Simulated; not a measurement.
Si

The calculation's input:

```
crystal:
  lattice:
    - [0.0, 2.7398772164, 2.7398772164]
    - [2.7398772164, 0.0, 2.7398772164]
    - [2.7398772164, 2.7398772164, 0.0]
  atoms:
    - { symbol: Si, position: [0.5, 0.5, 0.5] }
    - { symbol: Si, position: [0.75, 0.75, 0.75] }
hamiltonian:
  xc: pbe
  pseudopotentials: { kind: paw }
kpoints:
  mp_grid: { grid: [8, 8, 8] }
scf:
  occupations: { method: fermi_dirac, width: 0.05 }
output:
  forces: true
  stress: true
  eigenvalues: true
  write_density: true
  write_potential: true
  elf: true
  volumetric_format: npy
```

Launched as:

```sh
dft run input.yaml --threads 2 --pin off --max-ram 5632MiB --backend cpu --events-out ev --progress --plain --runs-dir out
```

Below, planes, directions and counts refer to the conventional cell (a = 5.48 Å, b = 5.48 Å, c = 5.48 Å, α = 90.00°, β = 90.00°, γ = 90.00°).

Space group Fd-3m; a cell that goes back to a database of computed crystals (as listed there, or changed since), not necessarily the ambient phase.

Theory: Kohn-Sham DFT of a periodic cell, PBE, built-in PAW.

Predict the valence pseudo-density and electron localisation function between the atoms.

Si–Si (2.37 Å): the density is about 0.56 e/Å³ at the midpoint; the ELF peaks at about 0.95 between the atoms: a covalent bond.

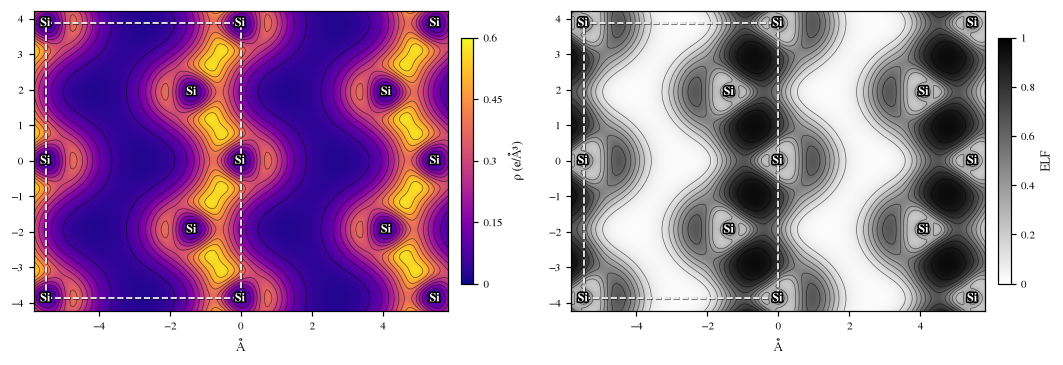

Computed valence pseudo-density and electron localisation function on the (101) plane of the conventional cell, in this order. 

The density is the valence pseudo-density of a PAW calculation; it isn't the true density close to the nuclei.

The PBE single point behind this (2 atoms in its input) took 0.58 s on 2 threads of Intel Xeon Platinum 8488C (Sapphire Rapids), with a peak memory of 0.34 GiB. The host was shared, so the time is rough. The program was a development build.
